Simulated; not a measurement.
**Ti₁₂Br: single-point calculation (part 1 of 2)**

- system: Ti₁₂Br (slab, 13 atoms in the cell)
- method: DFT PBE+D3(BJ), scalar-relativistic, plane waves, PAW, PAW set soft_1, no spin polarisation

The structure derives from an entry of the Crystallography Open Database. Figures and captions count atoms from 1; the log counts them from 0 in places.

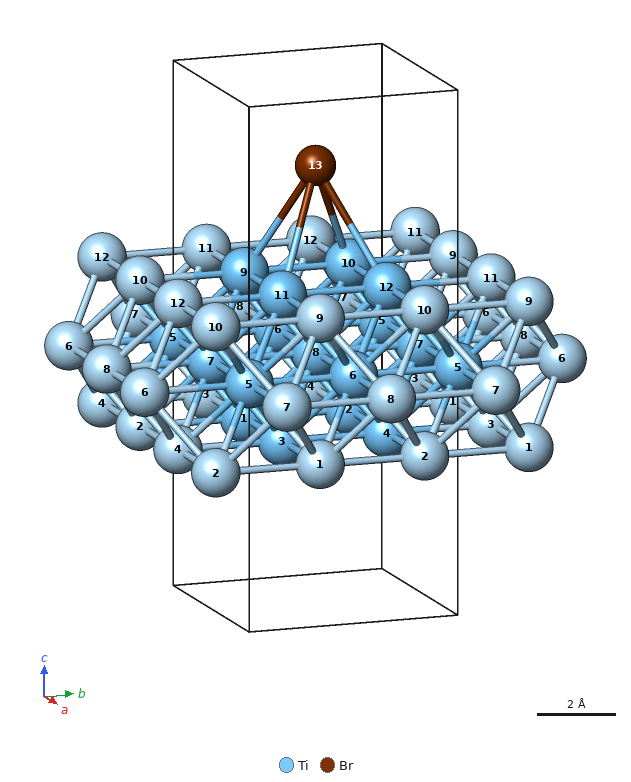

Fig. 1: The input geometry (ball-and-stick view of the cell of the calculation, with the vacuum cut short, seen slightly off an axis; neighbours outside the cell are drawn fainter; atoms are numbered from 1 in the order of the input). An atom can appear more than once, as a periodic image.

### The input
```yaml
crystal:
  lattice:
    - [5.7099611434, 0.0, 0.0]
    - [0.0, 5.7099611434, 0.0]
    - [0.0, 0.0, 20.8512608826]
  atoms:
    - { symbol: Ti, position: [0.25, 0.25, 0.1918349218] }
    - { symbol: Ti, position: [0.25, 0.75, 0.1918349218] }
    - { symbol: Ti, position: [0.75, 0.25, 0.1918349218] }
    - { symbol: Ti, position: [0.75, 0.75, 0.1918349218] }
    - { symbol: Ti, position: [0.0, 0.0, 0.2842690987] }
    - { symbol: Ti, position: [0.0, 0.5, 0.2842690987] }
    - { symbol: Ti, position: [0.5, 0.0, 0.2842690987] }
    - { symbol: Ti, position: [0.5, 0.5, 0.2842690987] }
    - { symbol: Ti, position: [0.25, 0.25, 0.3765365043] }
    - { symbol: Ti, position: [0.25, 0.75, 0.3765365043] }
    - { symbol: Ti, position: [0.75, 0.25, 0.3765365043] }
    - { symbol: Ti, position: [0.75, 0.75, 0.3765365043] }
    - { symbol: Br, position: [0.5, 0.5, 0.5204126956] }
basis:
  ecutwfc: 420
kpoints:
  mp_grid: { grid: [5, 5, 1] }
hamiltonian:
  xc: pbe
  pseudopotentials: { kind: paw, paw: { folder: soft_1 } }
  dispersion: d3bj
scf:
  occupations: { method: gaussian, width: 0.1 }
output:
  forces: true
  eigenvalues: true
  write_density: true
  write_potential: true
  elf: true
  volumetric_format: npy
efield:
  axis: 3
  dipole_correction: true
  ramp_width: 0.04
```

Command:
```bash
dft run input.yaml --threads 2 --pin off --max-ram 6144MiB --backend cpu --events-out ev --progress --plain --runs-dir out
```

### The program's output
```
Engine: dft, x86_64-unknown-linux-gnu
Pseudopotentials: kind: paw
Pseudopotential: Ti, paw, valence charge 12, recommended cutoff 420 eV (normal), [file]
Pseudopotential: Br, paw, valence charge 7, recommended cutoff 420 eV (normal), [file]
Functional definition: PBE
  parameter kappa = 0.804
  parameter beta = 0.06672455060314922
  exchange = pbe_x(kappa = kappa, mu = beta*pi^2/3)
  correlation = pbe_c(beta = beta)
Crystal: 13 atoms, lattice volume = 679.827 Å³
Basis set: ecut = 420 eV, 13321 PW (Γ), exchange–correlation on 80×80×288 points (8 copies of the dense FFT grid, shifted against one another)
Bands: 91, of which v1, the nominal top of the filled ones, is band 76 counted from 1 (75 counted from 0)
Symmetry: 8 space group operations
Space group: P4mm (ITA 99), of the structure as read, at distance tolerance 8.8e-5 Å
k-points: 6 of 25
Non-local potential: Ti, projectors of the file, l = 0: 3, l = 1: 2, l = 2: 3, l = 3: 1
Non-local potential: Br, projectors of the file, l = 0: 2, l = 1: 2, l = 2: 2
PAW form: soft (Blöchl's): semilocal exchange-correlation on the pseudo side does not see the compensation charge
PAW one-centre angular grid: Ti, 590 points (default); XC on 64 Gauss nodes
PAW one-centre angular grid: Br, 110 points (default); XC on 64 Gauss nodes
Initial density: superposition of atomic densities (neutral atoms: chi_scale 0, normalization atom)
Initial wavefunctions: pseudopotential atomic-orbital guess
Functional: x = pbe(κ = 0.804, μ = 0.2195149727645171), c = pbe(β = 0.06672455060314922)
SCF iter   1: F=—  HF=-32795.159295 eV  |F-HF|=—  |Δ(HF+E_count)|=         —  Δρ=6.25e-2  dr2=1.94e2  ethr=3.10e-3  p=-0.000 e·Å  D=-6.44e-8 V/Å  ΔV_dip=0.00 eV  dr2_dipole=7.31e-1  V_vac-E_F(+/−)=8.18/8.18 eV  ⟨swp⟩=11.2  Hψ=2831  notcnv=0
efield: sawtooth ramp at fractional position 0.8361 (placed from the atoms, in the widest stretch of the axis that holds none; the zero of the levels goes with the place), width 0.0400; the density the first Hamiltonian is built on has a dipole p = -0.000 e·Å; the dipole correction subtracts the counter field D = -6.44e-8 V/Å, which shifts the + side's vacuum level by +0.00 eV against the − side's; the planar-averaged density in the ramp window peaks in size at 9.7e-7 e/Å³
preconditioner: auto → LDOS  [metal: Δε(μ)=0.023 eV  Ē_g=3.184 eV  σ=0.100 eV  W_gap=0.13  n_scr=102 (ndim 8)  ℏωp=10.6 eV  f_vac=0.550  D(μ)=21.05/eV (n_scr^D=130)  β→1.0]
SCF iter   2: F=—  HF=-32849.082220 eV  |F-HF|=—  |Δ(HF+E_count)|=    5.39e1  Δρ=1.27e-1  dr2=2.73e3  ethr=3.10e-3  p=-2.400 e·Å  D=-6.39e-1 V/Å  ΔV_dip=13.32 eV  dr2_dipole=1.99e3  V_vac-E_F(+/−)=8.72/-4.60 eV  ⟨swp⟩=22.3  Hψ=6625  notcnv=0  defer=30  recentre
SCF iter   3: F=—  HF=-32783.901924 eV  |F-HF|=—  |Δ(HF+E_count)|=    6.52e1  Δρ=3.30e-2  dr2=5.42e1  ethr=3.10e-3  p=-0.156 e·Å  D=-4.15e-2 V/Å  ΔV_dip=0.87 eV  dr2_dipole=7.96e-1  V_vac-E_F(+/−)=7.84/7.02 eV  ⟨swp⟩=16.5  Hψ=4384  notcnv=0  defer=17
SCF iter   4: F=—  HF=-32779.809956 eV  |F-HF|=—  |Δ(HF+E_count)|=    4.09e0  Δρ=1.40e-2  dr2=1.07e1  ethr=3.10e-3  p=0.319 e·Å  D=8.49e-2 V/Å  ΔV_dip=-1.77 eV  dr2_dipole=3.87e-3  V_vac-E_F(+/−)=7.30/9.04 eV  ⟨swp⟩=6.3  Hψ=1511  notcnv=0  defer=32
SCF iter   5: F=—  HF=-32778.975072 eV  |F-HF|=—  |Δ(HF+E_count)|=   8.35e-1  Δρ=7.89e-3  dr2=2.56e0  ethr=3.10e-3  p=0.107 e·Å  D=2.85e-2 V/Å  ΔV_dip=-0.59 eV  dr2_dipole=2.39e-1  V_vac-E_F(+/−)=6.78/7.35 eV  ⟨swp⟩=3.7  Hψ=758  notcnv=0  defer=33
SCF iter   6: F=—  HF=-32778.619678 eV  |F-HF|=—  |Δ(HF+E_count)|=   3.55e-1  Δρ=5.04e-3  dr2=1.06e0  ethr=1.69e-3  p=-0.460 e·Å  D=-1.23e-1 V/Å  ΔV_dip=2.56 eV  dr2_dipole=5.58e-1  V_vac-E_F(+/−)=6.30/3.77 eV  ⟨swp⟩=4.7  Hψ=823  notcnv=0  defer=22
SCF iter   7: F=—  HF=-32778.658165 eV  |F-HF|=—  |Δ(HF+E_count)|=   3.85e-2  Δρ=3.05e-3  dr2=6.30e-1  ethr=7.01e-4  p=-0.634 e·Å  D=-1.69e-1 V/Å  ΔV_dip=3.52 eV  dr2_dipole=5.56e-1  V_vac-E_F(+/−)=5.98/2.49 eV  ⟨swp⟩=3.2  Hψ=831  notcnv=0  defer=22
SCF iter   8: F=—  HF=-32778.642840 eV  |F-HF|=—  |Δ(HF+E_count)|=   1.53e-2  Δρ=1.71e-3  dr2=1.45e-1  ethr=4.17e-4  p=-0.599 e·Å  D=-1.59e-1 V/Å  ΔV_dip=3.32 eV  dr2_dipole=1.66e-1  V_vac-E_F(+/−)=5.96/2.66 eV  ⟨swp⟩=2.5  Hψ=656  notcnv=0  defer=20
SCF iter   9: F=—  HF=-32778.611965 eV  |F-HF|=—  |Δ(HF+E_count)|=   3.09e-2  Δρ=1.46e-3  dr2=8.24e-2  ethr=9.58e-5  p=-0.469 e·Å  D=-1.25e-1 V/Å  ΔV_dip=2.60 eV  dr2_dipole=8.96e-5  V_vac-E_F(+/−)=5.87/3.28 eV  ⟨swp⟩=2.7  Hψ=763  notcnv=0  defer=20
SCF iter  10: F=—  HF=-32778.602418 eV  |F-HF|=—  |Δ(HF+E_count)|=   9.55e-3  Δρ=1.24e-3  dr2=2.32e-2  ethr=5.46e-5  p=-0.354 e·Å  D=-9.44e-2 V/Å  ΔV_dip=1.97 eV  dr2_dipole=5.87e-4  V_vac-E_F(+/−)=5.77/3.80 eV  ⟨swp⟩=2.5  Hψ=800  notcnv=0  defer=20
SCF iter  11: F=—  HF=-32778.606556 eV  |F-HF|=—  |Δ(HF+E_count)|=   4.14e-3  Δρ=4.81e-4  dr2=1.44e-2  ethr=1.53e-5  p=-0.345 e·Å  D=-9.19e-2 V/Å  ΔV_dip=1.92 eV  dr2_dipole=7.01e-3  V_vac-E_F(+/−)=5.81/3.89 eV  ⟨swp⟩=2.7  Hψ=794  notcnv=0  defer=20
SCF iter  12: F=—  HF=-32778.607674 eV  |F-HF|=—  |Δ(HF+E_count)|=   1.12e-3  Δρ=1.30e-4  dr2=4.77e-4  ethr=9.55e-6  p=-0.333 e·Å  D=-8.87e-2 V/Å  ΔV_dip=1.85 eV  dr2_dipole=1.24e-4  V_vac-E_F(+/−)=5.79/3.94 eV  ⟨swp⟩=2.0  Hψ=601  notcnv=0  defer=20
SCF iter  13: F=—  HF=-32778.608019 eV  |F-HF|=—  |Δ(HF+E_count)|=   3.45e-4  Δρ=1.02e-4  dr2=1.03e-4  ethr=3.16e-7  p=-0.330 e·Å  D=-8.79e-2 V/Å  ΔV_dip=1.83 eV  dr2_dipole=9.62e-7  V_vac-E_F(+/−)=5.79/3.96 eV  ⟨swp⟩=3.5  Hψ=789  notcnv=0  defer=20
SCF iter  14: F=—  HF=-32778.608091 eV  |F-HF|=—  |Δ(HF+E_count)|=   7.23e-5  Δρ=3.51e-5  dr2=3.34e-5  ethr=6.85e-8  p=-0.328 e·Å  D=-8.73e-2 V/Å  ΔV_dip=1.82 eV  dr2_dipole=1.33e-5  V_vac-E_F(+/−)=5.79/3.97 eV  ⟨swp⟩=3.0  Hψ=742  notcnv=0  defer=20
SCF iter  15: F=—  HF=-32778.608026 eV  |F-HF|=—  |Δ(HF+E_count)|=   6.51e-5  Δρ=1.74e-5  dr2=3.53e-6  ethr=2.21e-8  p=-0.328 e·Å  D=-8.74e-2 V/Å  ΔV_dip=1.82 eV  dr2_dipole=4.20e-7  V_vac-E_F(+/−)=5.79/3.97 eV  ⟨swp⟩=2.2  Hψ=726  notcnv=0  defer=20
SCF iter  16: F=—  HF=-32778.608031 eV  |F-HF|=—  |Δ(HF+E_count)|=   4.44e-6  Δρ=1.01e-5  dr2=1.32e-6  ethr=2.34e-9  p=-0.329 e·Å  D=-8.74e-2 V/Å  ΔV_dip=1.82 eV  dr2_dipole=4.53e-8  V_vac-E_F(+/−)=5.79/3.97 eV  ⟨swp⟩=4.5  Hψ=970  notcnv=0  defer=23
SCF iter  17: F=—  HF=-32778.608033 eV  |F-HF|=—  |Δ(HF+E_count)|=   2.06e-6  Δρ=6.25e-6  dr2=5.50e-7  ethr=8.74e-10  p=-0.329 e·Å  D=-8.74e-2 V/Å  ΔV_dip=1.82 eV  dr2_dipole=1.04e-7  V_vac-E_F(+/−)=5.79/3.97 eV  ⟨swp⟩=3.5  Hψ=965  notcnv=0  defer=19
SCF iter  18: F=—  HF=-32778.608033 eV  |F-HF|=—  |Δ(HF+E_count)|=   5.77e-7  Δρ=2.41e-6  dr2=1.81e-7  ethr=3.64e-10  p=-0.329 e·Å  D=-8.75e-2 V/Å  ΔV_dip=1.82 eV  dr2_dipole=6.40e-8  V_vac-E_F(+/−)=5.79/3.97 eV  ⟨swp⟩=2.7  Hψ=732  notcnv=0  defer=19
SCF iter  19: F=-32778.608034 eV  HF=-32778.608034 eV  |F-HF|=3.69e-8  |Δ(HF+E_count)|=   7.92e-8  Δρ=9.81e-7  dr2=1.72e-8  ethr=6.62e-11  p=-0.329 e·Å  D=-8.75e-2 V/Å  ΔV_dip=1.82 eV  dr2_dipole=5.32e-9  V_vac-E_F(+/−)=5.79/3.97 eV  ⟨swp⟩=37.5  Hψ=6021  notcnv=0
SCF 1 converged in 19 iterations: F = -32778.608034 eV  dr2 = 1.72e-8
  greatest PAW one-centre occupation: 0.999 electrons in one spin orbital (limit 2), on the Ti atom at site 4 (counted from 0), in its partial waves of l = 0
```

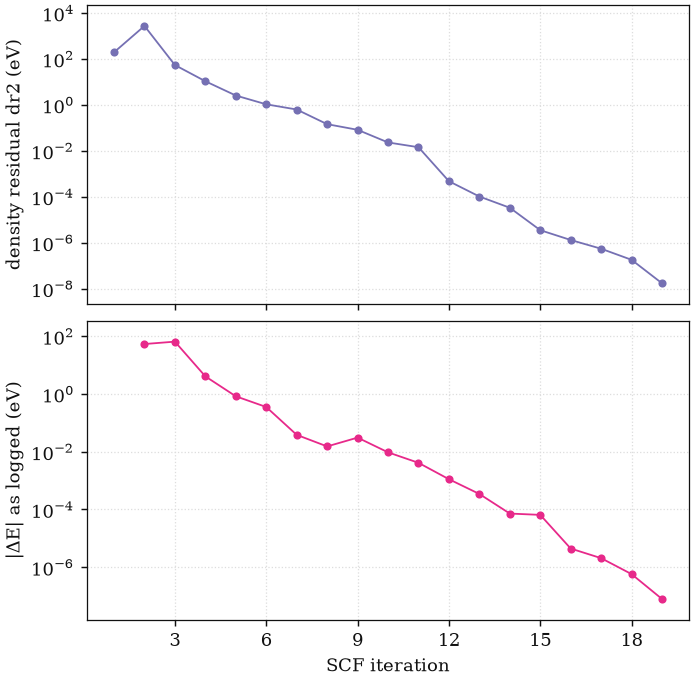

Fig. 2: Convergence of the self-consistent field: density residual dr2 and size of the energy change against the SCF iteration. The residual comes down, with one marked jump up, by a factor of about 15, at step 2.

```
WARN: The output density's exchange-correlation potential varies sharply where the density is thin. Do not read a vacuum level from v_tot or v_xc, or from such a field of the output density. On a cell that repeats whose density bears no net charge and no dipole along the vacuum's axis use v_es (v_loc + v_h of the components); under efield.dipole_correction with no amplitude use v_es + v_field, which holds any external_charges[].barrier, or the levels of the report's work_function block, which leave it out; under a non-zero efield.amplitude the vacuum is tilted and has no level; on a cell that repeats and bears such a dipole with no correction it is tilted too, and efield.dipole_correction with no amplitude gives each side of its ramp a level where efield: is served; in a cell that repeats whose density bears a net charge (total_charge, or a fill off its count) it is curved and has none; of a slab under crystal.periodic whose density bears no net charge use v_es, which has a level on each side, short of where the two are joined; of another it falls or rises all the way out and has none; of a slab beside external_charges read slab_vacuum_level instead, which it has where they leave it neutral. The grid or the basis barely resolves most such structure, and the values can differ between equally converged runs; as a rule a tighter scf.convergence.dr2_threshold does not remove it. Where the density itself ripples (under the LDA too) a higher basis.ecutwfc lessens it. The files hold the spikes' plane waves up to the density's cutoff. Files: v_tot_of_output_density and the like, and their columns of v_z.tsv (output.write_potential); v_xc_of_output_density and the like, and their columns of v_comp_z.tsv (output.write_potential_components). Measured: with its Gaussian average of σ = 0.25 Å subtracted twice, the exchange-correlation potential is over 0.1 eV at 583 of the grid points where the equally averaged density (valence and model cores) is under 1e-3 e/Å³, and 0.679 eV at the most among them, at an averaged density of 9.6e-4 e/Å³. The input density's (outcome.potential() and, of a run that writes arrays, v_tot and v_xc) is over 0.1 eV, so measured, at 552 points of its own thin density, 0.678 eV at the most. See output.write_potential in the manual, Limitations
SCF converged after 19 iterations
Free energy (F): -32778.608034 eV
Harris-Foulkes:  -32778.608034 eV  (|F-HF|=3.69e-8)
Internal energy: -32778.468109 eV  (E = F + TS)
E sigma→0 (E₀):  -32778.538071 eV
Entropy (-TS):   -0.139925 eV (-10.763 meV/atom)
Fermi energy:    1.141751 eV
Dipole field:    D = -0.087529 V/Å  (p = -0.328844 e·Å, saw-weighted, corrected)
Work function:   Φ+ = 5.7904 eV   Φ− = 3.9653 eV
Levels:          The Fermi level and band energies are counted from a zero that moves with the ramp; work functions are not
--- Per-component energies (eV) ---
  E_band       = -3659.690680
  E_kinetic    = 3508.797562
  E_local      = -116919.130635  (includes V_loc(G=0)·N_el)
  E_nonlocal   = 784.380965
  E_hartree    = 56464.499234
  E_xc         = -1584.379755
  E_vxc        = -1845.559341  (∫ρ·V_xc dr)
  E_paw        = -14824.665001  (= ΣΔE_a)
  E_vpaw       = -2100.398919  (= ΣTr[D̂ρ^β])
  E_aug_tail   = -0.000897  (compensation charges beyond the density's cutoff)
  E_efield     = 0.014392  (sawtooth field / dipole correction)
  E_vefield    = -16.771341  (∫n·V_field dr)
  E_ewald      = 39797.057738
  E_disp       = -5.041712  (pairwise vdW)
  E_smearing   = -0.139925  (= −TS)
  E_closure    = -0.000000  (closes the sum)
  Σ components = -32778.608034   (vs F -32778.608034, Δ=0.00e0)
```

The PBE+D3(BJ) single point behind this (13 atoms in its input) took 88 s (wall time) on 2 threads of Intel Xeon at 2.5 GHz (Skylake/Cascade Lake), with a peak memory of 1.1 GiB. The host was shared, and the program was a development build.
